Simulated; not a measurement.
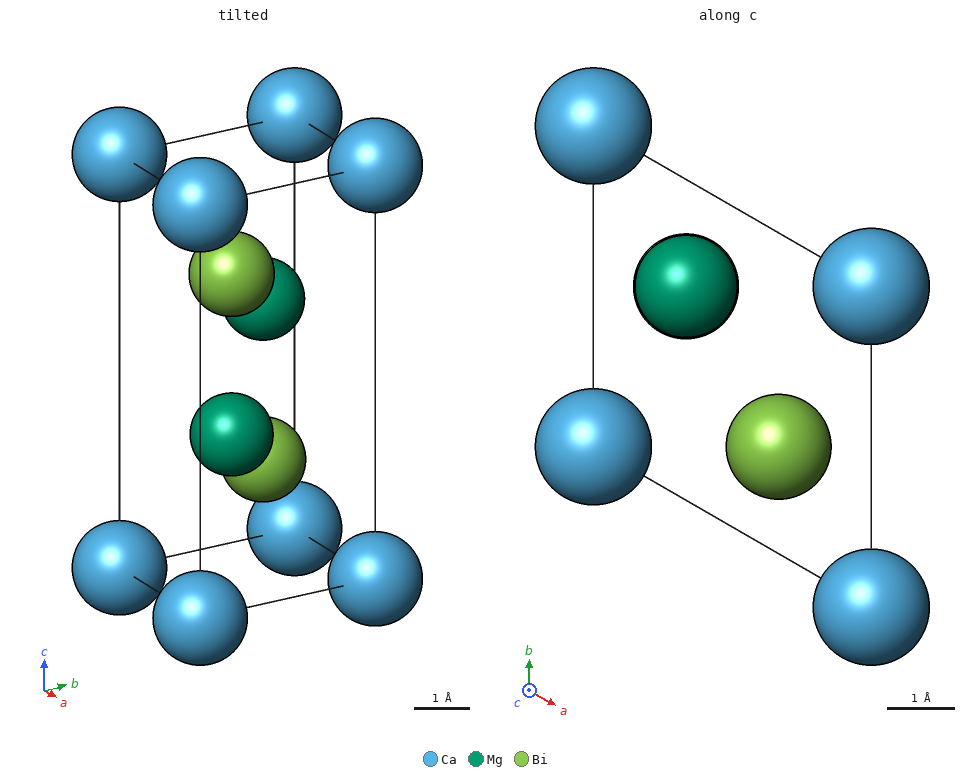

This spheres-only model is shown slightly off an axis and along the c axis. One conventional unit cell is framed, with atoms on its boundary repeated.

CaMg2Bi2, CaAl₂Si₂ type, space group P-3m1 (No. 164), a = 4.790 Å, b = 4.790 Å, c = 7.731 Å, α = 90.00°, β = 90.00°, γ = 120.00°. Its origin is a measured structure from the Crystallography Open Database. Earlier steps of the study may have refined or changed the cell and positions. The program was used for an electronic-structure calculation on it.

This one geometry was computed with an electronic-structure code (DFT, plane waves, PAW) at four levels of theory: PBE with spin-orbit coupling, PBE, PBEsol and r2SCAN.

> How does the band gap change with the level of theory?

PBE with spin-orbit coupling: a gap of 0.04 eV, direct; PBEsol: a gap of 0.39 eV, direct; PBE: a gap of 0.44 eV, direct; r2SCAN: a gap of 1.04 eV, direct.

> Collect the results in a table.

| level | cutoff (eV) | k-mesh of the run's cell | gap (eV) | pressure (GPa) |
| --- | --- | --- | --- | --- |
| PBE with spin-orbit coupling | 420 | 9×9×6 | 0.04 | 0.0 |
| PBE | 420 | 9×9×6 | 0.44 | 0.0 |
| PBEsol | 420 | 9×9×6 | 0.39 | -1.4 |
| r2SCAN | 500 | 9×9×6 | 1.04 | -0.8 |

Gaps are taken on the k-mesh, the band path or extra points of each run.

Wall time of the runs with 5 atoms in the input: PBE single point, 2 min; PBEsol single point, 2 min; r2SCAN single point, 3.1 min; PBE single point with spin-orbit coupling, 6.4 min. They ran on one thread of Arm Neoverse V1. This isn't a like-for-like benchmark. The hosts were shared with other jobs. The program was a development build.
